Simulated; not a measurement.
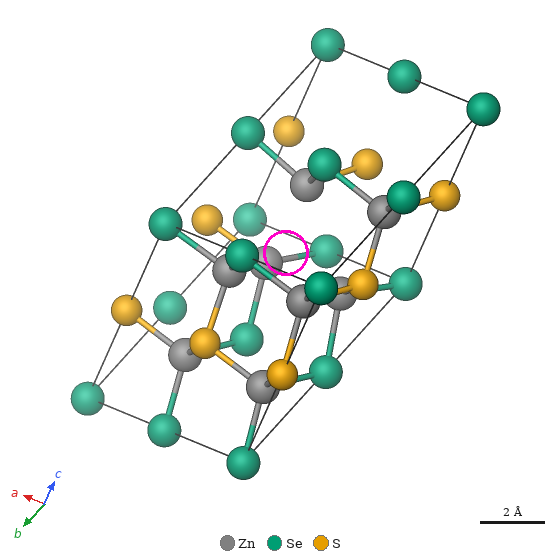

Shown here is a ball-and-stick view of the crystal, taken from a general direction. The supercell is drawn as a box. The host is Zn₂SeS, in a cell of 16 sites, and the cell carries a charge of +1. A ring marks the defect's site.

> Spot the defect.

A sulfur vacancy. Around the empty site lie four Zn at about 2.2 Å.

Calculation details: DFT PBE, scalar-relativistic, plane waves, PAW; E_cut = 420 eV, 1×1×1 k-mesh, Gaussian smearing of 0.01 eV, collinear spins.

> Is a magnetic moment found?

Yes, a net moment of 1.0 μB per cell in this solution.

The atoms were relaxed in the host's cell with DFT PBE, scalar-relativistic, plane waves, PAW.

The PBE relaxation behind this (15 atoms in its input) needed 3.7 s on 4 threads of Intel Xeon Platinum 8488C (Sapphire Rapids), with a peak memory of 0.71 GiB. The machine was shared with other jobs. The program was a development build.
